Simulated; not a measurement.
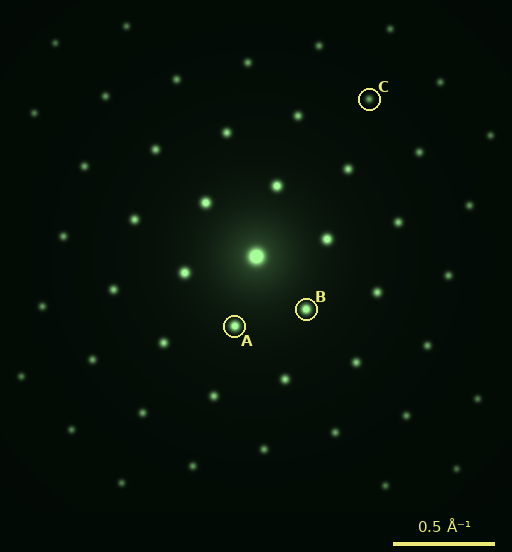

Simulated selected-area electron diffraction pattern (80 kV, kinematic approximation, thin crystal, B = 0.3 Å² for all atoms). The zone axis points towards the electron source and the pattern is seen from the source side.

The sample is PrMg, space group Pm-3m (No. 221), a = 3.877 Å. Structure: the input geometry of an electronic-structure calculation (not necessarily at equilibrium).

| atom | site | symmetry | x | y | z |
| --- | --- | --- | --- | --- | --- |
| Pr | 1b | m-3m | 0.5000 | 0.5000 | 0.5000 |
| Mg | 1a | m-3m | 0.0000 | 0.0000 | 0.0000 |

Spot A is indexed -1 0 1 and spot B 0 -1 1.

Q: Index the other marked spot.

A: C = −3A + B = 3 -1 -2 (d = 1.036 Å).

Q: Which zone axis is this?

A: The cross product of A and B is parallel to [111]; every spot obeys hu + kv + lw = 0.

Q: What are the spacings of A and B and the angle between them?

A: d(A) = 2.741 Å, d(B) = 2.741 Å, and the angle is 60.0°.

Timing: the run behind this (4 atoms in its input) took 36 s (wall time) on 2 threads (processor not recorded). The program was a development build.
